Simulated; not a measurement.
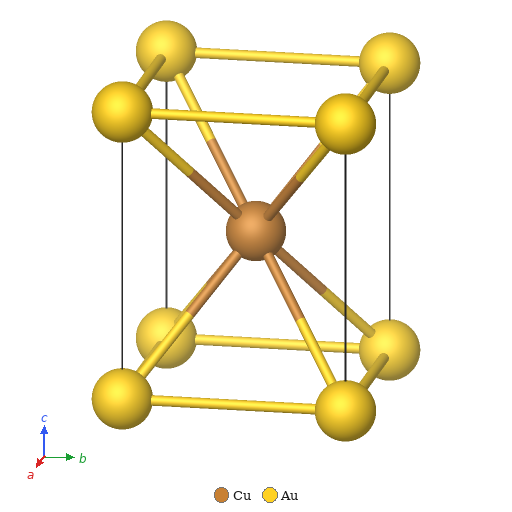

System: CuAu, space group P4/mmm (No. 123). The picture shows the cell.

Starting cell:
```
CELL_PARAMETERS angstrom
2.80000 0.00000 0.00000
0.00000 2.80000 0.00000
0.00000 0.00000 3.67000
ATOMIC_POSITIONS crystal
Cu 0.50000 0.50000 0.50000
Au 0.00000 0.00000 0.00000
```

How it was computed, with an electronic-structure code: one atom of a crystal moved over a plane, all else fixed, by plane-wave density functional theory with PAW datasets, free energies less that of the undisturbed cell. Level: PBE, no spin polarisation.

wave cutoff 420 eV; k mesh 18×18×14; occupations Gaussian; smearing width 0.15 eV; k shift (0, 0, 0) (mesh steps); start as given; moved atom 2; direction 1 (0, 1, 0) (Cartesian unit vector); direction 2 (0, 0, 1) (Cartesian unit vector).

What does the calculation give for the map of the energy change over displacement d2 and displacement d1? The grid: displacement d2 −0.3, −0.15, 0, 0.15, 0.3 Å; displacement d1 −0.3, −0.15, 0, 0.15, 0.3 Å.

At the origin the energy is lower than all eight neighbouring grid points, so a minimum lies at or close to the given structure. The energy change is least, 0.0000 eV/cell, at displacement d2 of 0 Å and displacement d1 of 0 Å, and largest, 0.6141 eV/cell, at displacement d2 of −0.3 Å and displacement d1 of −0.3 Å (and at equivalent points). Near the origin the softest direction lies along displacement d1; the curvature across the valley is 2.0 times that along it.

Energy change (eV/cell); rows displacement d1 (Å), columns displacement d2 (Å):
|  | −0.3 | −0.15 | 0 | 0.15 | 0.3 |
| --- | --- | --- | --- | --- | --- |
| −0.3 | 0.6141 | 0.2747 | 0.1648 | 0.2747 | 0.6141 |
| −0.15 | 0.4138 | 0.1332 | 0.0420 | 0.1332 | 0.4138 |
| 0 | 0.3455 | 0.0848 | 0.0000 | 0.0848 | 0.3455 |
| 0.15 | 0.4138 | 0.1332 | 0.0420 | 0.1332 | 0.4138 |
| 0.3 | 0.6141 | 0.2747 | 0.1648 | 0.2747 | 0.6141 |

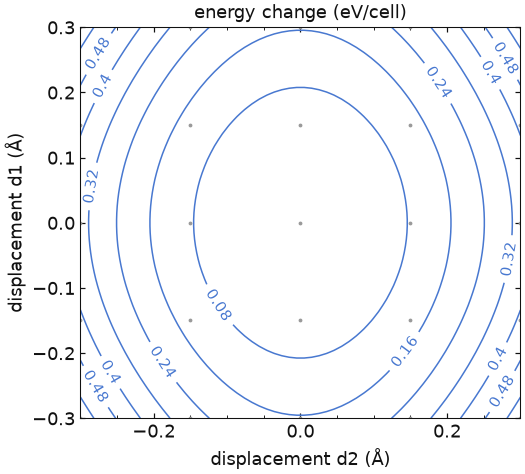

Note: reference crystal is not relaxed.

Run times: 9 of the runs behind this (PBE single point; inputs of 2 atoms) took 28 s to 2.6 min of wall time each (median 96 s), on one thread of Arm Neoverse N1. Launch command: `dft run input.yaml --threads 1 --pin off --max-ram 2560MiB --backend cpu --events-out ev --progress --plain --runs-dir out`. The hosts were shared with other jobs. The program was a development build.
